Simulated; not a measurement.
**Cu12N: geometry relaxation (part 1 of 2)**

Cu12N (slab, 13 atoms in the cell), computed with DFT PBE, scalar-relativistic, plane waves, PAW, PAW set soft_1, no spin polarisation.

The structure derives from an entry of the Crystallography Open Database. The input holds or restrains some coordinates. Figures and captions count atoms from 1; the log counts them from 0 in places.

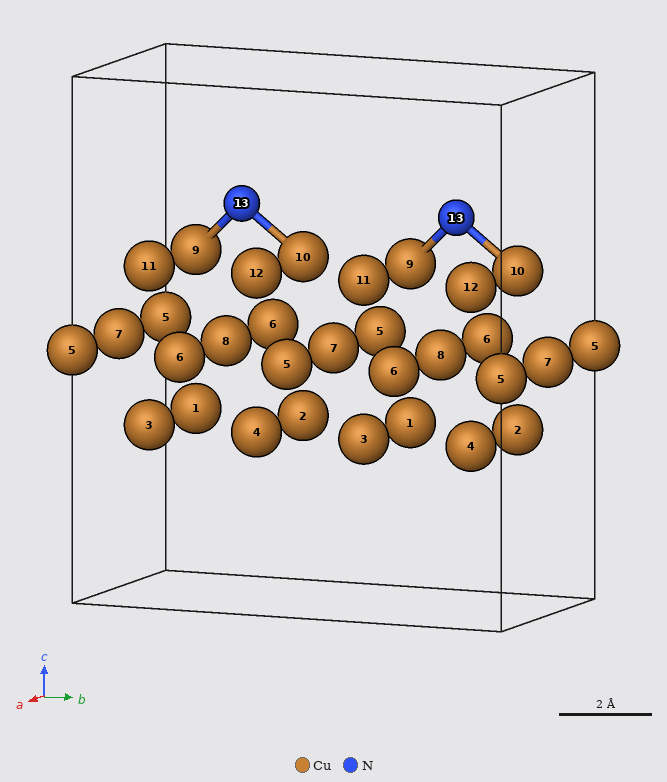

**Figure 1.** The starting structure (ball-and-stick view of the 1 × 2 repeat of the cell, with the vacuum cut short, seen slightly off an axis; atoms are numbered from 1 in the order of the input). An atom can appear more than once, as a periodic image.

Input:
```yaml
crystal:
  lattice:
    - [5.1319544695, 0.0, 0.0]
    - [0.0, 5.1319544695, 0.0]
    - [0.0, 0.0, 19.0279314499]
  atoms:
    - { symbol: Cu, position: [0.25, 0.25, 0.2102172803] }
    - { symbol: Cu, position: [0.25, 0.75, 0.2102172803] }
    - { symbol: Cu, position: [0.75, 0.25, 0.2102172803] }
    - { symbol: Cu, position: [0.75, 0.75, 0.2102172803] }
    - { symbol: Cu, position: [0.0, 0.0, 0.3029241295] }
    - { symbol: Cu, position: [0.0, 0.5, 0.3029241295] }
    - { symbol: Cu, position: [0.5, 0.0, 0.3029241295] }
    - { symbol: Cu, position: [0.5, 0.5, 0.3029241295] }
    - { symbol: Cu, position: [0.25, 0.25, 0.395625319] }
    - { symbol: Cu, position: [0.25, 0.75, 0.395625319] }
    - { symbol: Cu, position: [0.75, 0.25, 0.395625319] }
    - { symbol: Cu, position: [0.75, 0.75, 0.395625319] }
    - { symbol: "N", position: [0.3333333333, 0.5, 0.4568149741] }
basis:
  ecutwfc: 420
kpoints:
  mp_grid: { grid: [5, 5, 1] }
hamiltonian:
  xc: pbe
  pseudopotentials: { kind: paw, paw: { folder: soft_1 } }
scf:
  occupations: { method: gaussian, width: 0.1 }
output:
  forces: true
  eigenvalues: true
relax:
  adjacent_minimum: "off"
  f_tol: 0.025
  max_steps: 16
  constraints:
    - { sites: [0, 1, 2, 3, 4, 5, 6, 7, 8, 9, 10, 11] }
    - { sites: [12], fix: xy }
efield:
  axis: 3
  dipole_correction: true
  ramp_width: 0.04
```

Machine: 4 threads of Intel Xeon @ 2.50GHz (Skylake/Cascade Lake), 32 GiB of memory available, shared host.

Command:
```bash
dft run input.yaml --threads 4 --pin off --max-ram 12288MiB --backend cpu --events-out ev --progress --plain --runs-dir out
```

The program's output:
```
Engine: dft, x86_64-unknown-linux-gnu
Pseudopotentials: kind: paw
Pseudopotential: Cu, paw, valence charge 19, recommended cutoff 420 eV (normal), [file]
Pseudopotential: N, paw, valence charge 5, recommended cutoff 420 eV (normal), [file]
Functional definition: PBE
  parameter kappa = 0.804
  parameter beta = 0.06672455060314922
  exchange = pbe_x(kappa = kappa, mu = beta*pi^2/3)
  correlation = pbe_c(beta = beta)
Crystal: 13 atoms, lattice volume = 501.138 Å³
Basis set: ecut = 420 eV, 9751 PW (Γ), exchange–correlation on 72×72×256 points (8 copies of the dense FFT grid, shifted against one another)
Bands: 140, of which v1, the nominal top of the filled ones, is band 117 counted from 1 (116 counted from 0)
Symmetry: 2 space group operations
Space group: Pm (ITA 6), of the structure as read, at distance tolerance 7.9e-5 Å
k-points: 9 of 25 (time reversal used)
Non-local potential: Cu, projectors of the file, l = 0: 3, l = 1: 2, l = 2: 3, l = 3: 1
Non-local potential: N, projectors of the file, l = 0: 2, l = 1: 2, l = 2: 1
PAW form: soft (Blöchl's): semilocal exchange-correlation on the pseudo side does not see the compensation charge
PAW one-centre angular grid: Cu, 590 points (default); XC on 64 Gauss nodes
PAW one-centre angular grid: N, 110 points (default); XC on 64 Gauss nodes
Initial density: superposition of atomic densities (neutral atoms: chi_scale 0, normalization atom)
Initial wavefunctions: pseudopotential atomic-orbital guess
Functional: x = pbe(κ = 0.804, μ = 0.2195149727645171), c = pbe(β = 0.06672455060314922)
SCF iter   1: F=—  HF=-79892.876090 eV  |F-HF|=—  |Δ(HF+E_count)|=         —  Δρ=1.51e-1  dr2=8.75e1  ethr=3.10e-3  p=-0.000 e·Å  D=-6.74e-5 V/Å  ΔV_dip=0.00 eV  dr2_dipole=2.38e0  V_vac-E_F(+/−)=4.57/4.57 eV  ⟨swp⟩=9.1  Hψ=5782  notcnv=0  defer=42
efield: sawtooth ramp at fractional position 0.8135 (placed from the atoms, in the widest stretch of the axis that holds none; the zero of the levels goes with the place), width 0.0400; the density the first Hamiltonian is built on has a dipole p = -0.000 e·Å; the dipole correction subtracts the counter field D = -6.74e-5 V/Å, which shifts the + side's vacuum level by +0.00 eV against the − side's; the planar-averaged density in the ramp window peaks in size at 4.9e-5 e/Å³
preconditioner: auto → LDOS  [metal: Δε(μ)=0.091 eV  Ē_g=7.129 eV  σ=0.100 eV  W_gap=0.48  n_scr=110 (ndim 8)  ℏωp=19.4 eV  f_vac=0.637  D(μ)=4.48/eV (n_scr^D=18)  β→1.0]
SCF iter   2: F=—  HF=-79941.793154 eV  |F-HF|=—  |Δ(HF+E_count)|=    4.89e1  Δρ=2.59e-1  dr2=1.86e2  ethr=3.10e-3  p=-0.257 e·Å  D=-9.27e-2 V/Å  ΔV_dip=1.76 eV  dr2_dipole=8.16e-2  V_vac-E_F(+/−)=4.88/3.12 eV  ⟨swp⟩=4.0  Hψ=3771  notcnv=0  defer=142  recentre
SCF iter   3: F=—  HF=-79881.456339 eV  |F-HF|=—  |Δ(HF+E_count)|=    6.03e1  Δρ=5.91e-2  dr2=1.69e1  ethr=3.10e-3  p=-0.091 e·Å  D=-3.27e-2 V/Å  ΔV_dip=0.62 eV  dr2_dipole=9.83e-1  V_vac-E_F(+/−)=5.12/4.50 eV  ⟨swp⟩=4.0  Hψ=3276  notcnv=0  defer=146
SCF iter   4: F=—  HF=-79879.341380 eV  |F-HF|=—  |Δ(HF+E_count)|=    2.11e0  Δρ=1.93e-2  dr2=1.65e0  ethr=3.10e-3  p=-0.179 e·Å  D=-6.45e-2 V/Å  ΔV_dip=1.23 eV  dr2_dipole=1.17e-1  V_vac-E_F(+/−)=5.73/4.50 eV  ⟨swp⟩=2.1  Hψ=2090  notcnv=0  defer=144
SCF iter   5: F=—  HF=-79879.230876 eV  |F-HF|=—  |Δ(HF+E_count)|=   1.11e-1  Δρ=5.22e-3  dr2=9.62e-2  ethr=7.07e-4  p=-0.170 e·Å  D=-6.14e-2 V/Å  ΔV_dip=1.17 eV  dr2_dipole=1.90e-3  V_vac-E_F(+/−)=5.73/4.57 eV  ⟨swp⟩=2.0  Hψ=2050  notcnv=0  defer=149
SCF iter   6: F=—  HF=-79879.265614 eV  |F-HF|=—  |Δ(HF+E_count)|=   3.47e-2  Δρ=4.85e-3  dr2=7.98e-2  ethr=4.13e-5  p=-0.178 e·Å  D=-6.42e-2 V/Å  ΔV_dip=1.22 eV  dr2_dipole=4.04e-4  V_vac-E_F(+/−)=5.74/4.52 eV  ⟨swp⟩=2.0  Hψ=2204  notcnv=0  defer=149
SCF iter   7: F=—  HF=-79879.260678 eV  |F-HF|=—  |Δ(HF+E_count)|=   4.94e-3  Δρ=1.94e-3  dr2=1.35e-2  ethr=3.42e-5  p=-0.179 e·Å  D=-6.46e-2 V/Å  ΔV_dip=1.23 eV  dr2_dipole=3.15e-5  V_vac-E_F(+/−)=5.77/4.54 eV  ⟨swp⟩=2.0  Hψ=2115  notcnv=0  defer=149
SCF iter   8: F=—  HF=-79879.259950 eV  |F-HF|=—  |Δ(HF+E_count)|=   7.28e-4  Δρ=5.02e-4  dr2=6.47e-4  ethr=5.78e-6  p=-0.182 e·Å  D=-6.56e-2 V/Å  ΔV_dip=1.25 eV  dr2_dipole=2.29e-7  V_vac-E_F(+/−)=5.78/4.53 eV  ⟨swp⟩=2.6  Hψ=1701  notcnv=0  defer=149
SCF iter   9: F=—  HF=-79879.261123 eV  |F-HF|=—  |Δ(HF+E_count)|=   1.17e-3  Δρ=3.55e-4  dr2=3.70e-4  ethr=2.78e-7  p=-0.182 e·Å  D=-6.57e-2 V/Å  ΔV_dip=1.25 eV  dr2_dipole=5.12e-6  V_vac-E_F(+/−)=5.78/4.53 eV  ⟨swp⟩=2.0  Hψ=2039  notcnv=0  defer=149
SCF iter  10: F=—  HF=-79879.261167 eV  |F-HF|=—  |Δ(HF+E_count)|=   4.34e-5  Δρ=1.26e-4  dr2=7.22e-5  ethr=1.59e-7  p=-0.183 e·Å  D=-6.59e-2 V/Å  ΔV_dip=1.25 eV  dr2_dipole=1.12e-5  V_vac-E_F(+/−)=5.78/4.53 eV  ⟨swp⟩=2.0  Hψ=1716  notcnv=0  defer=149
SCF iter  11: F=—  HF=-79879.261214 eV  |F-HF|=—  |Δ(HF+E_count)|=   4.69e-5  Δρ=5.76e-5  dr2=1.81e-5  ethr=6.71e-9  p=-0.183 e·Å  D=-6.60e-2 V/Å  ΔV_dip=1.26 eV  dr2_dipole=3.74e-6  V_vac-E_F(+/−)=5.78/4.53 eV  ⟨swp⟩=17.6  Hψ=7120  notcnv=0
SCF iter  12: F=-79879.261233 eV  HF=-79879.261233 eV  |F-HF|=5.34e-7  |Δ(HF+E_count)|=   1.92e-5  Δρ=3.62e-5  dr2=4.67e-6  ethr=6.71e-9  p=-0.183 e·Å  D=-6.60e-2 V/Å  ΔV_dip=1.26 eV  dr2_dipole=3.11e-7  V_vac-E_F(+/−)=5.78/4.53 eV  ⟨swp⟩=8.7  Hψ=4516  notcnv=0
WARN: efield: at this solve's end the planar-averaged density reaches -4.84e-5 e/Å³ inside the ramp window [0.7610, 0.9061] (bound 1e-5 e/Å³); by the running means of the window's planes the mean density over a ramp is at most 1.03e-5 e/Å³, which is held to the bound (the quickstart, § The vacuum guard, A window that rings); the window's nearer edge stands 5.79 Å from this solve's nearest atom along the axis. Its work functions, free energy, forces, stress, dipole, levels and responses can be off, and this figure does not tell by how much. A short vacuum, a low `basis.ecutwfc` or `basis.ecutrho_ratio` and negative occupations (`scf.occupations.method`) can put density there. See the manual's quickstart, § The vacuum guard
SCF 1 converged in 12 iterations: F = -79879.261233 eV  dr2 = 4.67e-6
  greatest PAW one-centre occupation: 1.000 electrons in one spin orbital (limit 2), on the Cu atom at site 11 (counted from 0), in its partial waves of l = 0
relax step   1: F+E_penalty+E_count = -79879.26123343 eV  Δ(F+E_penalty+E_count) = +0.000e0 eV  max|allowed force component| = 2.168e-1 eV/Å  Δτ_max = 0.0000 Å  (12 SCF iters, dr2 threshold 1.56e-5 eV, accepted)
Initial density: handed on by an earlier stage of this run
Initial wavefunctions: those handed on with the density
iter 1 solved again at ethr=1.03e-7 eV; its pass at ethr=3.10e-3 eV (dr2=2.39e-4 eV) is discarded
SCF iter   1: F=—  HF=-79879.262079 eV  |F-HF|=—  |Δ(HF+E_count)|=         —  Δρ=2.53e-4  dr2=2.38e-4  ethr=1.03e-7  p=-0.183 e·Å  D=-6.60e-2 V/Å  ΔV_dip=1.26 eV  dr2_dipole=7.09e-8  V_vac-E_F(+/−)=5.78/4.53 eV  ⟨swp⟩=2.1  Hψ=3589  notcnv=0
efield: sawtooth ramp at fractional position 0.8135 (handed on by an earlier solve), width 0.0400; the density the first Hamiltonian is built on has a dipole p = -0.183 e·Å; the dipole correction subtracts the counter field D = -6.60e-2 V/Å, which shifts the + side's vacuum level by +1.26 eV against the − side's; the planar-averaged density in the ramp window peaks in size at 4.8e-5 e/Å³
preconditioner: auto → LDOS  [metal: Δε(μ)=0.057 eV  Ē_g=7.941 eV  σ=0.100 eV  W_gap=0.30  n_scr=110 (ndim 8)  ℏωp=19.4 eV  f_vac=0.640  D(μ)=4.54/eV (n_scr^D=18)  β→1.0]
SCF iter   2: F=—  HF=-79879.262130 eV  |F-HF|=—  |Δ(HF+E_count)|=   5.10e-5  Δρ=1.41e-4  dr2=7.64e-5  ethr=1.02e-7  p=-0.182 e·Å  D=-6.56e-2 V/Å  ΔV_dip=1.25 eV  dr2_dipole=1.23e-6  V_vac-E_F(+/−)=5.77/4.53 eV  ⟨swp⟩=3.0  Hψ=2007  notcnv=0
SCF iter   3: F=—  HF=-79879.262157 eV  |F-HF|=—  |Δ(HF+E_count)|=   2.73e-5  Δρ=1.37e-4  dr2=5.50e-5  ethr=3.28e-8  p=-0.182 e·Å  D=-6.57e-2 V/Å  ΔV_dip=1.25 eV  dr2_dipole=2.26e-7  V_vac-E_F(+/−)=5.78/4.53 eV  ⟨swp⟩=2.0  Hψ=1953  notcnv=0
SCF iter   4: F=-79879.262150 eV  HF=-79879.262147 eV  |F-HF|=2.25e-6  |Δ(HF+E_count)|=   1.01e-5  Δρ=2.12e-5  dr2=1.84e-6  ethr=1.26e-9  p=-0.182 e·Å  D=-6.57e-2 V/Å  ΔV_dip=1.25 eV  dr2_dipole=1.38e-8  V_vac-E_F(+/−)=5.78/4.53 eV  ⟨swp⟩=9.1  Hψ=6255  notcnv=0
WARN: efield: at this solve's end the planar-averaged density reaches -4.84e-5 e/Å³ inside the ramp window [0.7610, 0.9061] (bound 1e-5 e/Å³); by the running means of the window's planes the mean density over a ramp is at most 1.04e-5 e/Å³, which is held to the bound (the quickstart, § The vacuum guard, A window that rings); the window's nearer edge stands 5.79 Å from this solve's nearest atom along the axis. Its work functions, free energy, forces, stress, dipole, levels and responses can be off, and this figure does not tell by how much. A short vacuum, a low `basis.ecutwfc` or `basis.ecutrho_ratio` and negative occupations (`scf.occupations.method`) can put density there. See the manual's quickstart, § The vacuum guard
SCF 2 converged in 4 iterations: F = -79879.262150 eV  dr2 = 1.84e-6
relax step   2: F+E_penalty+E_count = -79879.26214952 eV  Δ(F+E_penalty+E_count) = -9.161e-4 eV  max|allowed force component| = 1.422e-1 eV/Å  Δτ_max = 0.0051 Å  (4 SCF iters, dr2 threshold 2.94e-6 eV, accepted)
SCF iter   1: F=—  HF=-79879.263008 eV  |F-HF|=—  |Δ(HF+E_count)|=         —  Δρ=5.16e-4  dr2=9.87e-4  ethr=3.67e-6  p=-0.182 e·Å  D=-6.57e-2 V/Å  ΔV_dip=1.25 eV  dr2_dipole=9.72e-7  V_vac-E_F(+/−)=5.77/4.52 eV  ⟨swp⟩=2.1  Hψ=2142  notcnv=0  defer=19
efield: sawtooth ramp at fractional position 0.8135 (handed on by an earlier solve), width 0.0400; the density the first Hamiltonian is built on has a dipole p = -0.182 e·Å; the dipole correction subtracts the counter field D = -6.57e-2 V/Å, which shifts the + side's vacuum level by +1.25 eV against the − side's; the planar-averaged density in the ramp window peaks in size at 4.8e-5 e/Å³
preconditioner: auto → LDOS  [metal: Δε(μ)=0.059 eV  Ē_g=7.944 eV  σ=0.100 eV  W_gap=0.31  n_scr=110 (ndim 8)  ℏωp=19.4 eV  f_vac=0.641  D(μ)=4.54/eV (n_scr^D=18)  β→1.0]
SCF iter   2: F=—  HF=-79879.262744 eV  |F-HF|=—  |Δ(HF+E_count)|=   2.64e-4  Δρ=2.37e-4  dr2=2.20e-4  ethr=4.24e-7  p=-0.179 e·Å  D=-6.46e-2 V/Å  ΔV_dip=1.23 eV  dr2_dipole=2.77e-6  V_vac-E_F(+/−)=5.75/4.52 eV  ⟨swp⟩=2.7  Hψ=2077  notcnv=0  defer=32
SCF iter   3: F=—  HF=-79879.262808 eV  |F-HF|=—  |Δ(HF+E_count)|=   6.39e-5  Δρ=1.56e-4  dr2=7.83e-5  ethr=9.44e-8  p=-0.180 e·Å  D=-6.49e-2 V/Å  ΔV_dip=1.23 eV  dr2_dipole=7.16e-7  V_vac-E_F(+/−)=5.76/4.52 eV  ⟨swp⟩=2.9  Hψ=1957  notcnv=0  defer=32
SCF iter   4: F=—  HF=-79879.262798 eV  |F-HF|=—  |Δ(HF+E_count)|=   9.71e-6  Δρ=3.85e-5  dr2=5.83e-6  ethr=3.36e-8  p=-0.180 e·Å  D=-6.48e-2 V/Å  ΔV_dip=1.23 eV  dr2_dipole=6.03e-10  V_vac-E_F(+/−)=5.76/4.52 eV  ⟨swp⟩=2.0  Hψ=1878  notcnv=0  defer=32
SCF iter   5: F=—  HF=-79879.262803 eV  |F-HF|=—  |Δ(HF+E_count)|=   4.65e-6  Δρ=1.86e-5  dr2=1.27e-6  ethr=5.42e-10  p=-0.179 e·Å  D=-6.48e-2 V/Å  ΔV_dip=1.23 eV  dr2_dipole=3.65e-8  V_vac-E_F(+/−)=5.76/4.52 eV  ⟨swp⟩=11.2  Hψ=5869  notcnv=0
SCF iter   6: F=-79879.262806 eV  HF=-79879.262804 eV  |F-HF|=1.65e-6  |Δ(HF+E_count)|=   1.24e-6  Δρ=7.60e-6  dr2=2.21e-7  ethr=5.42e-10  p=-0.179 e·Å  D=-6.48e-2 V/Å  ΔV_dip=1.23 eV  dr2_dipole=9.83e-9  V_vac-E_F(+/−)=5.76/4.52 eV  ⟨swp⟩=7.9  Hψ=4779  notcnv=0
WARN: efield: at this solve's end the planar-averaged density reaches -4.85e-5 e/Å³ inside the ramp window [0.7610, 0.9061] (bound 1e-5 e/Å³); by the running means of the window's planes the mean density over a ramp is at most 1.04e-5 e/Å³, which is held to the bound (the quickstart, § The vacuum guard, A window that rings); the window's nearer edge stands 5.79 Å from this solve's nearest atom along the axis. Its work functions, free energy, forces, stress, dipole, levels and responses can be off, and this figure does not tell by how much. A short vacuum, a low `basis.ecutwfc` or `basis.ecutrho_ratio` and negative occupations (`scf.occupations.method`) can put density there. See the manual's quickstart, § The vacuum guard
SCF 3 converged in 6 iterations: F = -79879.262806 eV  dr2 = 2.21e-7
relax step   3: F+E_penalty+E_count = -79879.26280570 eV  Δ(F+E_penalty+E_count) = -6.562e-4 eV  max|allowed force component| = 5.663e-3 eV/Å  Δτ_max = 0.0096 Å  (6 SCF iters, dr2 threshold 1.26e-6 eV, accepted)
iter 1 solved again at ethr=9.56e-11 eV; its pass at ethr=3.10e-3 eV (dr2=2.23e-7 eV) is discarded
SCF iter   1: F=—  HF=-79879.262698 eV  |F-HF|=—  |Δ(HF+E_count)|=         —  Δρ=7.72e-6  dr2=2.23e-7  ethr=9.56e-11  p=-0.179 e·Å  D=-6.48e-2 V/Å  ΔV_dip=1.23 eV  dr2_dipole=9.31e-9  V_vac-E_F(+/−)=5.76/4.52 eV  ⟨swp⟩=1.0  Hψ=2970  notcnv=0
efield: sawtooth ramp at fractional position 0.8135 (handed on by an earlier solve), width 0.0400; the density the first Hamiltonian is built on has a dipole p = -0.179 e·Å; the dipole correction subtracts the counter field D = -6.48e-2 V/Å, which shifts the + side's vacuum level by +1.23 eV against the − side's; the planar-averaged density in the ramp window peaks in size at 4.9e-5 e/Å³
preconditioner: auto → LDOS  [metal: Δε(μ)=0.058 eV  Ē_g=7.943 eV  σ=0.100 eV  W_gap=0.30  n_scr=110 (ndim 8)  ℏωp=19.4 eV  f_vac=0.641  D(μ)=4.56/eV (n_scr^D=18)  β→1.0]
SCF iter   2: F=—  HF=-79879.262806 eV  |F-HF|=—  |Δ(HF+E_count)|=   1.07e-4  Δρ=1.66e-5  dr2=7.71e-7  ethr=9.56e-11  p=-0.179 e·Å  D=-6.48e-2 V/Å  ΔV_dip=1.23 eV  dr2_dipole=6.57e-11  V_vac-E_F(+/−)=5.76/4.52 eV  ⟨swp⟩=2.3  Hψ=2174  notcnv=0
SCF iter   3: F=—  HF=-79879.262806 eV  |F-HF|=—  |Δ(HF+E_count)|=   5.27e-8  Δρ=6.11e-6  dr2=1.10e-7  ethr=9.56e-11  p=-0.179 e·Å  D=-6.48e-2 V/Å  ΔV_dip=1.23 eV  dr2_dipole=6.06e-10  V_vac-E_F(+/−)=5.76/4.52 eV  ⟨swp⟩=2.0  Hψ=2150  notcnv=0
SCF iter   4: F=-79879.262806 eV  HF=-79879.262806 eV  |F-HF|=1.58e-8  |Δ(HF+E_count)|=   2.78e-8  Δρ=1.87e-6  dr2=1.07e-8  ethr=4.29e-11  p=-0.179 e·Å  D=-6.48e-2 V/Å  ΔV_dip=1.23 eV  dr2_dipole=3.31e-11  V_vac-E_F(+/−)=5.76/4.52 eV  ⟨swp⟩=9.0  Hψ=4849  notcnv=0
WARN: efield: at this solve's end the planar-averaged density reaches -4.85e-5 e/Å³ inside the ramp window [0.7610, 0.9061] (bound 1e-5 e/Å³); by the running means of the window's planes the mean density over a ramp is at most 1.04e-5 e/Å³, which is held to the bound (the quickstart, § The vacuum guard, A window that rings); the window's nearer edge stands 5.79 Å from this solve's nearest atom along the axis. Its work functions, free energy, forces, stress, dipole, levels and responses can be off, and this figure does not tell by how much. A short vacuum, a low `basis.ecutwfc` or `basis.ecutrho_ratio` and negative occupations (`scf.occupations.method`) can put density there. See the manual's quickstart, § The vacuum guard
SCF 4 converged in 4 iterations: F = -79879.262806 eV  dr2 = 1.07e-8
relax step   4: F+E_penalty+E_count = -79879.26280588 eV  Δ(F+E_penalty+E_count) = -1.829e-7 eV  max|allowed force component| = 5.813e-3 eV/Å  Δτ_max = 0.0000 Å  (4 SCF iters, accepted)
```

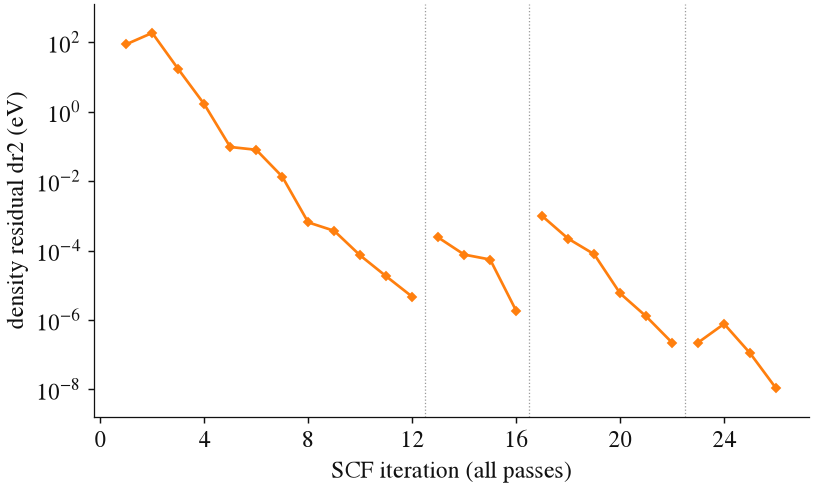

**Figure 2.** Convergence of the self-consistent field: density residual dr2 against the SCF iteration. The dotted lines part the SCF passes of the relaxation: geometry steps, rejected trials and re-solves on a re-selected basis. The passes take 12, 4, 6 and 4 iterations.

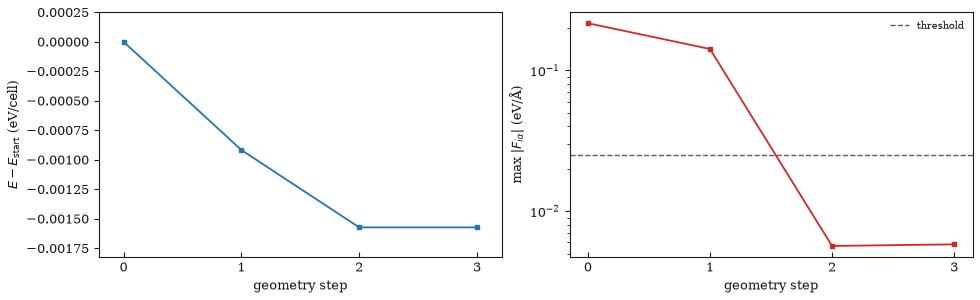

**Figure 3.** Progress of the restrained relaxation, step by step (the first geometry is step 0 here and step 1 in the log). After 3 geometry steps the energy has fallen by 1.6 meV per cell of the calculation. The largest force component left free by the constraints goes from 0.22 to 0.0058 eV/Å. The largest move is that of N13, 0.015 Å. Cu stays in place. The cell doesn't change. Among the contacts that change: Cu10–N13 1.785 → 1.775 Å. (Atoms are counted from 1 in the order of the input.)

Cost: the PBE relaxation behind this (13 atoms in its input) needed 61 s (wall time) on 4 threads of Intel Xeon Platinum 8259CL (Skylake/Cascade Lake). The machine was shared with other jobs. The program was a development build.
